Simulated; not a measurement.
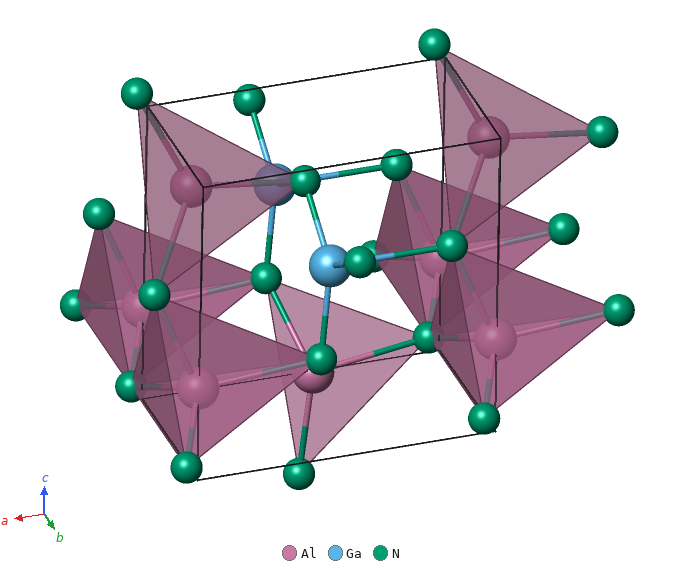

The structure above is drawn in polyhedral style and viewed from a general direction. The wireframe shows the simulation cell. A few atoms beyond the faces are included.

Input used:
```yaml
crystal:
  lattice:
    - [5.0258718342, -0.020582646, -0.0826633608]
    - [-0.012776144, 3.0466472492, 0.0878649883]
    - [-0.092152474, 0.1521028452, 5.4620658594]
  atoms:
    - { symbol: Al, position: [0.5213938262, 0.4950287485, 0.1491434528] }
    - { symbol: Al, position: [-0.0531256691, 0.5098066548, 0.8589455015] }
    - { symbol: Al, position: [-0.003649842, -0.0409464614, 0.3023902447] }
    - { symbol: Ga, position: [0.5632730524, -0.0163891135, 0.6548214965] }
    - { symbol: "N", position: [0.1557892121, -0.0108675631, 0.6556974896] }
    - { symbol: "N", position: [0.1198634895, 0.4272272249, 0.1819353296] }
    - { symbol: "N", position: [0.5709499074, 0.5438228194, 0.823602452] }
    - { symbol: "N", position: [0.6091050235, 0.0923176904, 0.3734650331] }
basis:
  ecutwfc: 420
kpoints:
  mp_grid: { grid: [6, 8, 4] }
hamiltonian:
  xc: pbesol
scf:
  occupations: { method: gaussian, width: 0.05 }
output:
  forces: true
  stress: true
  eigenvalues: true
```
Run as:
```sh
dft run input.yaml --threads 2 --pin off --max-ram 5120MiB --backend cpu --events-out ev --progress --plain --runs-dir out
```

The calculation: DFT PBEsol, scalar-relativistic, plane waves, PAW, with plane waves up to 420 eV, a 6×8×4 k-point grid, Gaussian smearing of 0.05 eV, no spin polarisation.

### Does it come out as a metal, or with a gap?

A semiconductor at this level, with a gap of 0.14 eV on the k-mesh (the true edges may lie between mesh points, so the gap can be somewhat smaller).

### Under what pressure is the structure?

The computed pressure is 26.9 GPa (compressed: it would expand). The stress isn't hydrostatic: its largest component is 41.4 GPa in size.

The structure was taken from a structure listed in the Materials Project. The cell was then strained or its atoms displaced on purpose. A calculation with the program used it as input.

At this level of theory the run's own cell isn't at rest (compressed, at 27 GPa and forces up to 12.3 eV/Å), so its distances can differ from those at equilibrium, the more so the softer the solid.

The PBEsol single point behind this (8 atoms in its input) took 11 s of wall time on 2 threads of AMD EPYC 7R43 (Zen 3), with a peak memory of 0.52 GiB. The host was shared, so the time is rough. The program was a development build.
